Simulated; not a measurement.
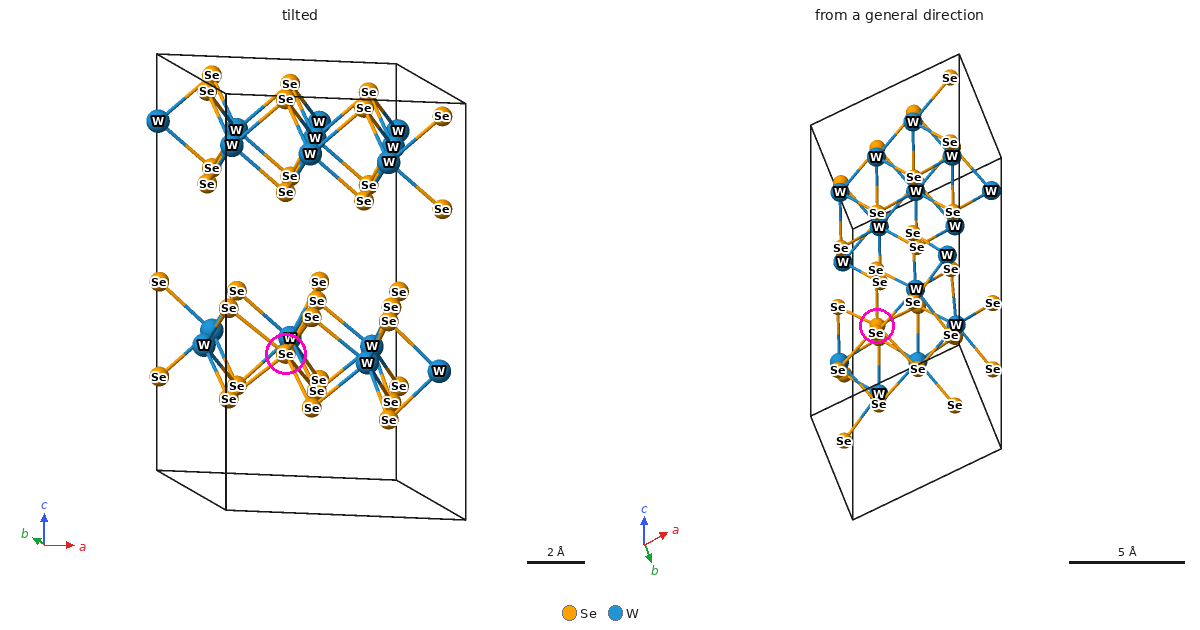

An orthographic ball-and-stick view of the structure, slightly off an axis and from a general direction. Lines trace the edges of the supercell. The host is WSe2, in a cell of 42 sites, and the cell carries a charge of +1. A ring marks the defect's site.

> Identify the point defect.

Selenium on a tungsten site (an antisite). It is bonded to six Se in a trigonal prismatic arrangement at about 2.6 Å. Some metal-metal contacts may not be counted.

Theory: DFT PBE, scalar-relativistic, plane waves, PAW. Numerical settings: a 420 eV plane-wave basis, a 2×2×2 sampling of the Brillouin zone, Gaussian smearing of 0.01 eV, collinear spins.

> Is a magnetic moment found?

Yes, a net moment of 0.5 μB per cell in this solution, though bands are partly filled on the k-mesh, so it needn't be a moment of the defect.

The atoms were relaxed in the host's cell with the program, DFT PBE, scalar-relativistic, plane waves, PAW.

Run time: the PBE relaxation behind this (42 atoms in its input) needed 13 min (wall time) on 4 threads of Arm Neoverse V2, with a peak memory of 6.9 GiB. The machine was shared with other jobs. The program was a development build.
